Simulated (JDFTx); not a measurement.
Geometry relaxation, with input and output: Ta

System: Ta (I4/mmm, 1 atom in the cell).
Method: Kohn-Sham DFT of a periodic cell, LDA, PseudoDojo-SR-LDA-0.4.1-standard, no spin polarisation (JDFTx 1.7.0 (patched build)).

The structure derives from an entry of the Crystallography Open Database. It belongs to a series of runs on one base structure; here: relaxed cell strained by -0.01 in Voigt component 1.

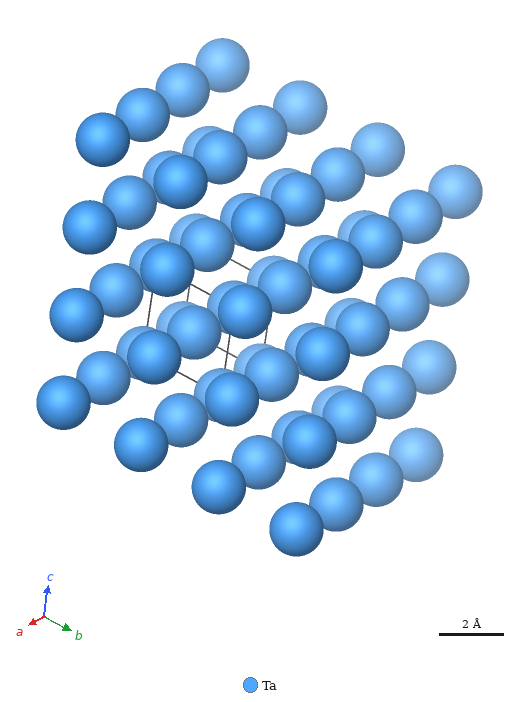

*The starting structure (spheres-only view of the cell of the calculation, repeated 3 × 3 × 3, seen at an oblique angle).*

Input file
```
lattice \
   -3.0359439061     3.0359439061     3.0359439061 \
    3.0666100062    -3.0666100062     3.0666100062 \
    3.0666100062     3.0666100062    -3.0666100062
coords-type Lattice
ion Ta     0.0000000000     0.0000000000     0.0000000000 1

ion-species pseudo/Ta.upf
elec-cutoff 29
elec-ex-corr lda-PW
kpoint-folding 11 11 11
elec-smearing Fermi 0.0018374661
elec-n-bands 12
electronic-SCF nIterations 100 energyDiffThreshold 1e-10
electronic-minimize nIterations 30 energyDiffThreshold 1e-7
forces-output-coords Cartesian
ionic-minimize nIterations 20 energyDiffThreshold 1e-8 knormThreshold 2e-5

dump-name run.$VAR
dump End Ecomponents EigStats BandEigs Kpoints Forces Stress ElecDensity Dtot KEdensity
```

Hardware: 1 thread of Arm Neoverse V1, 24 GiB of memory available, shared host.

Run as:
```bash
jdftx -c 1 -i Ta.in -o Ta.out
```

Output
```
*************** JDFTx 1.7.0 (patched build) ***************

Input parsed successfully to the following command list (including defaults):
[... the input with its defaults ...]

---------- Setting up symmetries ----------

Found 16 point-group symmetries of the bravais lattice
Found 16 space-group symmetries with basis
Applied RMS atom displacement 0 bohrs to make symmetries exact.

---------- Initializing the Grid ----------
R =
[     -3.03594      3.03594      3.03594  ]
[      3.06661     -3.06661      3.06661  ]
[      3.06661      3.06661     -3.06661  ]
unit cell volume = 114.201
G =
[ 2.90286e-17    1.02445    1.02445  ]
[     1.0348 5.51871e-18    1.02445  ]
[     1.0348    1.02445 5.51871e-18  ]
Minimum fftbox size, Smin = [  28  28  28  ]
Chosen fftbox size, S = [  28  28  28  ]

---------- Exchange Correlation functional ----------
Initalized Slater LDA exchange.
Initalized Perdew-Wang LDA correlation.

---------- Setting up pseudopotentials ----------
Width of ionic core gaussian charges (only for fluid interactions / plotting) set to 0

Reading pseudopotential file 'pseudo/Ta.upf':
  'Ta' pseudopotential, 'SLA  PW   NOGX NOGC' functional
  Generated using ONCVPSP code by D. R. Hamann
  13 valence electrons, 4 orbitals, 8 projectors, 1001 radial grid points, with lMax = 3
    5S    l: 0   occupation:  2.0   eigenvalue: -2.689826
    5P    l: 1   occupation:  6.0   eigenvalue: -1.453891
    5D    l: 2   occupation:  3.0   eigenvalue: -0.139008
    6S    l: 0   occupation:  2.0   eigenvalue: -0.206266
  Core radius for overlap checks: 2.22 bohrs.

Initialized 1 species with 1 total atoms.

Folded 1 k-points by 11x11x11 to 1331 k-points.

---------- Setting up k-points, bands, fillings ----------
Reduced to 126 k-points under symmetry.
Computing the number of bands and number of electrons
Calculating initial fillings.
nElectrons:  13.000000   nBands: 12   nStates: 126

----- Setting up reduced wavefunction bases (one per k-point) -----
average nbasis = 851.796 , ideal nbasis = 851.847

---------- Setting up ewald sum ----------
Optimum gaussian width for ewald sums = 1.908327 bohr.
Real space sum over 2197 unit cells with max indices [  6  6  6  ]
Reciprocal space sum over 2197 terms with max indices [  6  6  6  ]

---------- Allocating electronic variables ----------
Initializing wave functions:  linear combination of atomic orbitals
Note: number of bands (12) exceeds available atomic orbitals (10)
Ta pseudo-atom occupations:   s ( 2 2 )  p ( 6 )  d ( 3 )
	FillingsUpdate:  mu: +0.725110192  nElectrons: 13.000000
LCAOMinimize: Iter:   0  F: -59.2559322522177467  |grad|_K:  1.654e-04  alpha:  1.000e+00
	FillingsUpdate:  mu: +0.726406239  nElectrons: 13.000000
LCAOMinimize: Iter:   1  F: -59.2561292010463276  |grad|_K:  3.815e-06  alpha:  7.934e-01  linmin:  8.106e-04  cgtest: -1.381e-02
	FillingsUpdate:  mu: +0.726400418  nElectrons: 13.000000
LCAOMinimize: Iter:   2  F: -59.2561293269085638  |grad|_K:  1.669e-07  alpha:  9.538e-01  linmin:  9.263e-03  cgtest: -2.918e-02
	FillingsUpdate:  mu: +0.726400077  nElectrons: 13.000000
LCAOMinimize: Iter:   3  F: -59.2561293271081624  |grad|_K:  1.215e-08  alpha:  7.910e-01  linmin: -2.412e-03  cgtest:  5.907e-02
LCAOMinimize: Converged (|Delta F|<1.000000e-06 for 2 iters).

-------- Electronic minimization -----------
Will mix electronic density at each iteration.
	FillingsUpdate:  mu: +0.726400077  nElectrons: 13.000000
	FillingsUpdate:  mu: +0.718166516  nElectrons: 13.000000
SCF: Cycle:  0   F: -59.274024537337603   dF: -1.790e-02   |Residual|: 2.872e-02   |deigs|: 8.292e-02
	FillingsUpdate:  mu: +0.715404444  nElectrons: 13.000000
SCF: Cycle:  1   F: -59.274600863035751   dF: -5.763e-04   |Residual|: 1.232e-02   |deigs|: 6.544e-03
	FillingsUpdate:  mu: +0.713517988  nElectrons: 13.000000
SCF: Cycle:  2   F: -59.274703206140771   dF: -1.023e-04   |Residual|: 2.207e-03   |deigs|: 4.137e-03
	FillingsUpdate:  mu: +0.713637312  nElectrons: 13.000000
SCF: Cycle:  3   F: -59.274703564910581   dF: -3.588e-07   |Residual|: 5.413e-04   |deigs|: 4.733e-04
	FillingsUpdate:  mu: +0.713563925  nElectrons: 13.000000
SCF: Cycle:  4   F: -59.274703825275822   dF: -2.604e-07   |Residual|: 9.631e-05   |deigs|: 2.117e-04
	FillingsUpdate:  mu: +0.713548860  nElectrons: 13.000000
SCF: Cycle:  5   F: -59.274703833913350   dF: -8.638e-09   |Residual|: 8.314e-05   |deigs|: 1.123e-04
	FillingsUpdate:  mu: +0.713555955  nElectrons: 13.000000
SCF: Cycle:  6   F: -59.274703838333686   dF: -4.420e-09   |Residual|: 8.974e-06   |deigs|: 1.055e-04
	FillingsUpdate:  mu: +0.713556081  nElectrons: 13.000000
SCF: Cycle:  7   F: -59.274703838554224   dF: -2.205e-10   |Residual|: 6.310e-06   |deigs|: 1.045e-04
	FillingsUpdate:  mu: +0.713555976  nElectrons: 13.000000
SCF: Cycle:  8   F: -59.274703838595009   dF: -4.079e-11   |Residual|: 5.963e-06   |deigs|: 1.054e-04
	FillingsUpdate:  mu: +0.713556117  nElectrons: 13.000000
SCF: Cycle:  9   F: -59.274703838617008   dF: -2.200e-11   |Residual|: 2.540e-06   |deigs|: 1.233e-04
SCF: Converged (|Delta E|<1.000000e-10 for 2 iters).

Setting wave functions to eigenvectors of Hamiltonian

# Stress tensor in Cartesian coordinates [Eh/a0^3]:
[ -0.000115846            0            0  ]
[            0 -6.02382e-05            0  ]
[            0            0 -6.02382e-05  ]

# Ionic positions in lattice coordinates:
ion Ta   0.000000000000000   0.000000000000000   0.000000000000000 1

# Forces in Cartesian coordinates:
force Ta  -0.000000000000000  -0.000000000000000  -0.000000000000000 1

# Energy components:
   Eewald =      -50.3074348310662103
       EH =        6.9830536751181320
     Eloc =      -28.8587480333865756
      Enl =        4.4796718638573738
      Exc =      -14.7360161568678798
 Exc_core =        5.8896203435412406
       KE =       17.2754169038134506
-------------------------------------
     Etot =      -59.2744362349904605
       TS =        0.0002676036265484
-------------------------------------
        F =      -59.2747038386170075

IonicMinimize: Iter:   0  F: -59.274703838617008  |grad|_K:  0.000e+00
IonicMinimize: Converged (|grad|_K<2.000000e-05).

#--- Lowdin population analysis ---
# oxidation-state Ta +0.062

Dumping 'run.eigStats' ...
	eMin: -1.747538 at state 0 ( [ +0.000000 +0.000000 +0.000000 ] spin 0 )
	HOMO: +0.711491 at state 67 ( [ +0.090909 -0.454545 -0.454545 ] spin 0 )
	mu  : +0.713556
	LUMO: +0.713625 at state 70 ( [ +0.090909 -0.454545 -0.181818 ] spin 0 )
	eMax: +1.439783 at state 88 ( [ +0.181818 +0.272727 -0.181818 ] spin 0 )
	HOMO-LUMO gap: +0.002134
	Optical gap  : +0.010063 at state 23 ( [ +0.000000 +0.181818 -0.181818 ] spin 0 )
Done!
```

Key numbers

```csv
quantity,value
outcome,converged
space group (tolerance 0.01 Å),I4/mmm (139)
electrons treated,13
free energy,−1612.9469 eV
Fermi energy,19.417 eV
gap on the k-point mesh,none (metallic)
pressure,2.32 GPa
final volume,16.92 Å³
largest force (length of the vector),under 0.001 eV/Å
wall time,50 s
peak memory,0.11 GiB
```

Notes

Spin–orbit coupling is left out, which matters for Ta.
